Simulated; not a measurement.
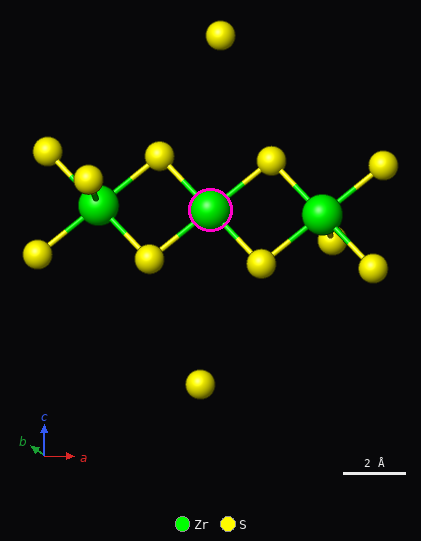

Perfect ZrS₂. A ball-and-stick model of the atoms within 6.0 Å of one point, in a slice 4.2 Å thick across the line of sight, seen slightly off an axis.

Method: DFT PBE, scalar-relativistic, plane waves, PAW. Set-up: plane-wave cutoff 420 eV; k-point mesh 2 × 2 × 2; occupations gaussian; smearing width 0.01 eV; mesh shifted by (0.5, 0.5, 0.5); collinear spin. The cell is small and the k-mesh coarse, so the numbers are rough. The axes drawn are those of the host's conventional cell.

A zirconium atom is replaced by titanium at the ringed place, in charge state 0. The supercell has 48 sites, and the atoms are relaxed at the host's cell.

Question: Predict the relaxed surroundings of the defect.

Answer: In the host the Zr atom has 6 S at 2.57 Å; the Ti atom ends with 6 S at 2.47 Å. Of the host's atoms, a sulfur atom moves furthest from its site, by 0.11 Å. The cell ends without a net magnetic moment. Relaxing the atoms from the host's sites lowers the energy by 0.29 eV. At a tolerance of 0.02 Å the relaxed supercell has space group C2/m.

The relaxed defect, seen from the same direction:

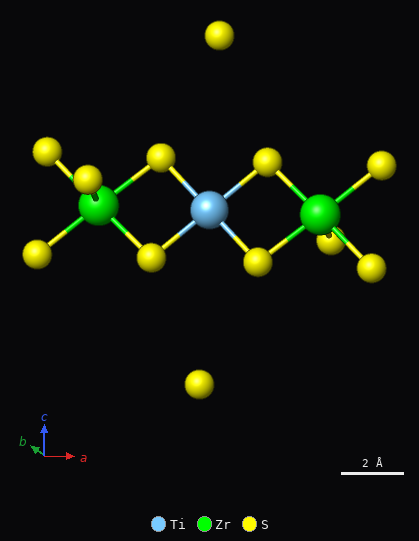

Wall times with 48 atoms in the input, where recorded: PBE single point, 13 s; PBE relaxation, 4.2 min. They ran on 4 threads of Intel Xeon Platinum 8488C (Sapphire Rapids). Each time covers all that its run computed. The machines were shared, so the times are rough. The program was a development build.
